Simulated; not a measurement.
# Au (P-1): single point with PBEsol

Aim: the single point of Au with PBEsol.

Everything below comes from runs of the program. Logs are shortened: lines on timing, memory, paths and dates and some standing lists are left out, and cuts for length are marked.

### Step 1. The cell of the first run

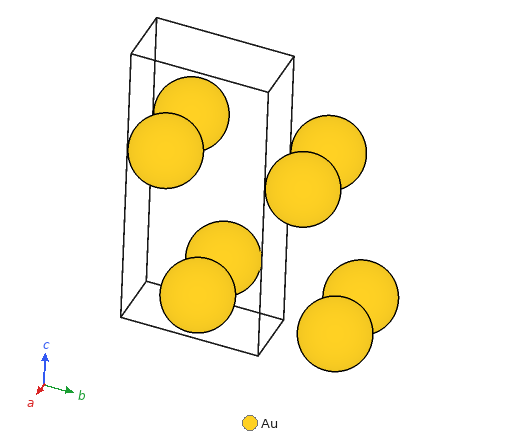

The structure, seen slightly off an axis (gold amber).

This isn't the form of Au at room conditions, which is fcc.

### Step 2. Single point, PBEsol (strain_xy = 0)

The input, input.yaml:

```yaml
crystal:
  lattice:
    - [2.8154890579, 0.0, 0.0]
    - [-0.0129553469, 2.8201795887, 0.0]
    - [-1.1378916452, -1.1854109603, 4.9240140333]
  atoms:
    - { symbol: Au, position: [0.672862, 0.665962, 0.274055] }
    - { symbol: Au, position: [0.327138, 0.334038, 0.725945] }
kpoints:
  mp_grid: { grid: [10, 10, 6] }
scf:
  occupations: { method: fermi_dirac, width: 0.05 }
hamiltonian:
  xc: pbesol
  pseudopotentials: { kind: all_electron, lapw: { basis_error: 0.001 } }
output:
  forces: true
  stress: true
  eigenvalues: true
```

Potentials or basis: all-electron LAPW, scalar-relativistic.

On the command line:

```bash
$ dft run input.yaml --threads 1 --pin off --max-ram 3072MiB --backend cpu --events-out ev --progress --plain --runs-dir out
```

Standard output:

```text
Warning: RAYON_NUM_THREADS=1 ignored (pool sized by the plan → 1); use --threads N
LAPW: plane waves up to 8.577 Å⁻¹, error target 1.0e-3 eV per atom; small_component_spin mean_spin; Au in spheres of 1.368 Å, 43 of its electrons in bands, Dirac shells [] (how accurate: hamiltonian.pseudopotentials.lapw.basis_error, Limitations)
Engine: dft, x86_64-unknown-linux-gnu
Pseudopotentials: kind: all_electron
Pseudopotential: Au, LAPW, valence charge 43, lapw/all_electron/scalar/gaussian/Au, Koelling and Harmon's equation, gaussian nucleus
Functional definition: PBEsol
  exchange = pbesol_x
  correlation = pbesol_c
Crystal: 2 atoms, lattice volume = 39.098 Å³
Basis set: ecut = 280.2629212746635 eV, 415 PW (Γ), exchange–correlation at level 2
Bands: 52, of which v1, the nominal top of the filled ones, is band 43 counted from 1 (42 counted from 0)
Symmetry: 2 space group operations
Space group: P-1 (ITA 2), of the structure as read, at distance tolerance 3.4e-5 Å
k-points: 304 of 600
Non-local potential: Au, projectors of the file, none
Initial density: superposition of atomic densities (chi_scale 0.1, normalization cell)
Initial wavefunctions: plane waves of lowest kinetic energy (no species holds an atomic orbital)
Functional: x = pbesol(κ = 0.804, μ = 0.12345679012345678), c = pbesol(β = 0.046)
iter 1 solved again at ethr=3.75e-4 eV; its pass at ethr=1.00e-1 eV (dr2=3.23e-1 eV) is discarded
SCF iter   1: F=—  HF=-1034165.626307 eV  |F-HF|=—  |Δ(HF+E_count)|=         —  Δρ=3.09e-2  dr2=3.23e-1  ethr=3.75e-4  ⟨swp⟩=2.5  Hψ=96262  notcnv=0
preconditioner: auto → LDOS  [metal: Δε(μ)=0.029 eV  Ē_g=14.478 eV  σ=0.050 eV  W_gap=0.14  n_scr=20 (ndim 8)  ℏωp=27.9 eV  f_vac=0.159  D(μ)=0.49/eV (n_scr^D=2)  β→1.0]
SCF iter   2: F=—  HF=-1034165.940905 eV  |F-HF|=—  |Δ(HF+E_count)|=   3.15e-1  Δρ=1.70e-2  dr2=1.18e-1  ethr=3.75e-4  ⟨swp⟩=3.0  Hψ=49109  notcnv=0
iter 3 solved again at ethr=3.37e-7 eV; its pass at ethr=1.37e-4 eV (dr2=2.89e-4 eV) is discarded
SCF iter   3: F=—  HF=-1034165.014037 eV  |F-HF|=—  |Δ(HF+E_count)|=   9.27e-1  Δρ=1.19e-3  dr2=2.89e-4  ethr=3.37e-7  ⟨swp⟩=2.7  Hψ=81358  notcnv=0
SCF iter   4: F=—  HF=-1034165.009583 eV  |F-HF|=—  |Δ(HF+E_count)|=         —  Δρ=1.03e-3  dr2=2.96e-4  ethr=3.36e-7  ⟨swp⟩=3.0  Hψ=48808  notcnv=0
the basis was enlarged: its passes take 201.6 KiB over the memory plan, 1 of 1 planned eigensolver slots
SCF iter   5: F=—  HF=-1034165.009381 eV  |F-HF|=—  |Δ(HF+E_count)|=   2.01e-4  Δρ=2.52e-4  dr2=1.96e-5  ethr=3.36e-7  ⟨swp⟩=2.0  Hψ=45638  notcnv=0
SCF iter   6: F=—  HF=-1034165.009389 eV  |F-HF|=—  |Δ(HF+E_count)|=   7.84e-6  Δρ=6.47e-5  dr2=5.93e-6  ethr=2.28e-8  ⟨swp⟩=2.7  Hψ=45856  notcnv=0
SCF iter   7: F=-1034165.009387 eV  HF=-1034165.009387 eV  |F-HF|=3.29e-8  |Δ(HF+E_count)|=   1.50e-6  Δρ=6.76e-6  dr2=3.17e-8  ethr=6.90e-9  ⟨swp⟩=2.0  Hψ=45636  notcnv=0
SCF 1 converged in 7 iterations: F = -1034165.009387 eV  dr2 = 3.17e-8
SCF converged after 7 iterations
Free energy (F): -1034165.009387 eV
Harris-Foulkes:  -1034165.009387 eV  (|F-HF|=3.29e-8)
Internal energy: -1034165.005742 eV  (E = F + TS)
E sigma→0 (E₀):  -1034165.007565 eV
Entropy (-TS):   -0.003645 eV (-1.823 meV/atom)
Fermi energy:    20.687753 eV
--- Per-component energies (eV) ---
  E_band       = -8020.997549
  E_kinetic    = 1178597.699121
  E_xc         = -19541.065348
  E_electrostatic = -2193221.639515  (all electrons and nuclei)
  E_smearing   = -0.003645  (= −TS)
  E_closure    = 0.000000  (closes the sum)
  E_atoms      = -1034157.510330  (free atoms, spherical and without spin; not in F)
  Σ components = -1034165.009387   (vs F -1034165.009387, Δ=0.00e0)
  Basis errors (estimates in eV, not in F): energy 3.3e-4 per atom: plane waves 3.0e-4 (1.6e-4 summed), levels above the bands 2.8e-144, relativity 1.1e-8, radial functions 3.7e-5, core shells 7.7e-8; eigenvalues (radial functions only) 3.7e-6; not estimated: angular momenta, meshes, grids; target (lapw.basis_error) 1.0e-3; muffin-tin radii Au 1.368 Å
--- Forces (eV/Å), atoms counted from 1 ---
  atom   1  Au     0.02438651     0.02176209     0.12305443
  atom   2  Au    -0.02438651    -0.02176209    -0.12305443
  max |Σ_I F_I| component: 0.00e0 eV/Å
--- Stress (GPa, compression-positive) ---
       -8.558962       0.227428       0.611662
        0.227428      -8.805491       0.465258
        0.611662       0.465258      -6.598900
  P = ⅓ Tr σ = -7.9878 GPa (-79.878 kbar)
--- Band table (eV; the first three rows and the last of 304) ---
  k-point 0: bands = ["-301.3757", "-301.3757", "-301.3680", "-301.3680", "-301.3481", "-301.3481", "-301.3477", "-301.3477", "-301.3435", "-301.3435", "-84.2702", "-84.2609", "-57.3307", "-57.3304", "-57.3297", "-57.3296", "-57.3259", "-57.3255", "-57.3206", "-57.3205", "-57.3123", "-57.3122", "-57.3115", "-57.3114", "-57.2969", "-57.2966", "-35.7610", "-35.5908", "-35.5888", "-35.5770", "-35.5756", "-35.5676", "12.1869", "14.6965", "15.0248", "15.5476", "16.1088", "17.8692", "17.8908", "18.4282", "18.4970", "18.7354", "19.1161", "20.6624", "23.4136", "34.6457", "34.7803", "36.1722", "36.4363", "38.2257", "38.5877", "39.1198"]
  k-point 1: bands = ["-301.3757", "-301.3757", "-301.3680", "-301.3680", "-301.3481", "-301.3481", "-301.3477", "-301.3477", "-301.3435", "-301.3435", "-84.2696", "-84.2615", "-57.3307", "-57.3304", "-57.3297", "-57.3296", "-57.3260", "-57.3254", "-57.3207", "-57.3205", "-57.3123", "-57.3121", "-57.3115", "-57.3114", "-57.2968", "-57.2966", "-35.7487", "-35.5935", "-35.5921", "-35.5841", "-35.5729", "-35.5697", "12.3865", "14.6019", "14.9785", "15.6064", "16.1697", "17.6393", "17.6712", "18.6852", "18.6932", "18.7565", "19.1047", "19.4492", "25.0746", "34.0421", "34.1231", "37.0139", "37.1433", "37.1848", "37.5674", "39.1831"]
  k-point 2: bands = ["-301.3757", "-301.3757", "-301.3680", "-301.3680", "-301.3481", "-301.3481", "-301.3477", "-301.3477", "-301.3435", "-301.3435", "-84.2679", "-84.2632", "-57.3307", "-57.3305", "-57.3298", "-57.3296", "-57.3260", "-57.3254", "-57.3207", "-57.3205", "-57.3123", "-57.3121", "-57.3115", "-57.3114", "-57.2968", "-57.2966", "-35.7151", "-35.6184", "-35.5974", "-35.5948", "-35.5691", "-35.5667", "12.9155", "14.3874", "14.9069", "15.7030", "16.1157", "17.3638", "17.4059", "18.0826", "18.7710", "18.9897", "19.0129", "19.1105", "27.8178", "33.3247", "33.4368", "34.4252", "36.6043", "38.0465", "38.3242", "38.7999"]
  k-point 303: bands = ["-301.3757", "-301.3757", "-301.3680", "-301.3680", "-301.3481", "-301.3481", "-301.3477", "-301.3477", "-301.3435", "-301.3435", "-84.2561", "-84.2519", "-57.3315", "-57.3313", "-57.3305", "-57.3304", "-57.3257", "-57.3251", "-57.3201", "-57.3201", "-57.3122", "-57.3119", "-57.3113", "-57.3112", "-57.2969", "-57.2968", "-35.7456", "-35.7360", "-35.7134", "-35.7090", "-35.6705", "-35.5868", "14.8872", "15.2085", "15.3640", "15.9663", "16.9439", "17.0053", "18.4076", "19.0984", "19.9086", "19.9455", "23.7094", "25.9249", "26.2463", "27.2817", "27.8228", "29.2525", "30.2889", "31.6362", "34.9179", "38.4600"]
```

Run time: 5 min. Hardware: 1 thread of Intel Xeon at 2.50GHz (Skylake/Cascade Lake), shared host; peak memory 1.2 GiB.

Results:

| Property | Result |
| --- | --- |
| Free energy | -1034165.0094 eV |
| Pressure | -8.0 GPa |
| Largest force | 0.127 eV/Å |
| Band gap on the k mesh | none (metal or under the smearing width) |

Forces on the atoms (eV/Å):
```
Au   0.024  0.022  0.123
Au  -0.024 -0.022 -0.123
```

Levels at points of the mesh, in eV from the Fermi level:
```tsv
k point	band 40	band 41	band 42	band 43	band 44	band 45	band 46	band 47
(0.00, 0.00, 0.00)	-2.26	-2.19	-1.95	-1.57	-0.03	2.73	13.96	14.09
(0.00, 0.00, -0.50)	-2.96	-1.90	-1.67	-1.56	-1.51	9.32	11.49	12.36
(0.00, -0.50, 0.00)	-2.83	-2.23	-1.79	0.43	1.16	2.65	5.48	9.64
(0.00, -0.50, -0.50)	-2.36	-2.02	-1.94	0.09	1.35	1.68	4.96	9.84
(-0.50, 0.00, 0.00)	-2.89	-2.25	-1.75	0.49	1.16	2.80	5.52	9.68
(-0.50, 0.00, -0.50)	-2.35	-1.97	-1.96	0.05	1.30	1.72	4.92	9.86
(-0.50, -0.50, 0.00)	-1.32	-0.77	-0.75	2.68	4.63	5.99	6.62	7.26
(-0.50, -0.50, -0.50)	-1.59	-0.78	-0.74	3.02	5.24	5.56	6.59	7.14
```

Spin-orbit coupling is left out, which matters for the levels of Au.
